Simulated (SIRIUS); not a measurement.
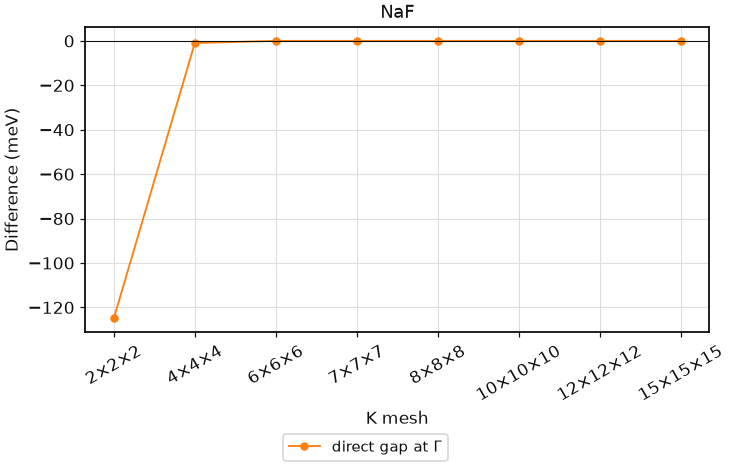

Gaps of rocksalt NaF, space group Fm-3m, 2 atoms in the primitive cell (cubic a = 4.640 Å) as the k mesh is raised, all else fixed. The plot shows differences from the last run. The cell is at −4 GPa in LDA. Method: LDA, PseudoDojo 0.4.1 LDA stringent (scalar relativistic), no spin polarisation, no spin-orbit coupling, 1202 eV cutoff, Gaussian smearing of 0.05 eV (SIRIUS 7.10.0).

Which k mesh is enough for 10 meV?

The direct gap at Γ starts −125 meV from the last run and stays within 10 meV of it from 4×4×4 on.

| k mesh | direct gap at Γ (eV) |
| --- | --- |
| 2×2×2 | 5.846 |
| 4×4×4 | 5.970 |
| 6×6×6 | 5.971 |
| 7×7×7 | 5.971 |
| 8×8×8 | 5.971 |
| 10×10×10 | 5.971 |
| 12×12×12 | 5.971 |
| 15×15×15 | 5.971 |

LDA, GGA and most meta-GGA functionals understate gaps.

Run times: 8 timed runs behind this (LDA single point; inputs of 2 atoms) needed 6.1 to 91 s of wall time each (median 23 s), on one thread of Arm Neoverse V1. The hosts were shared, so the times are rough.
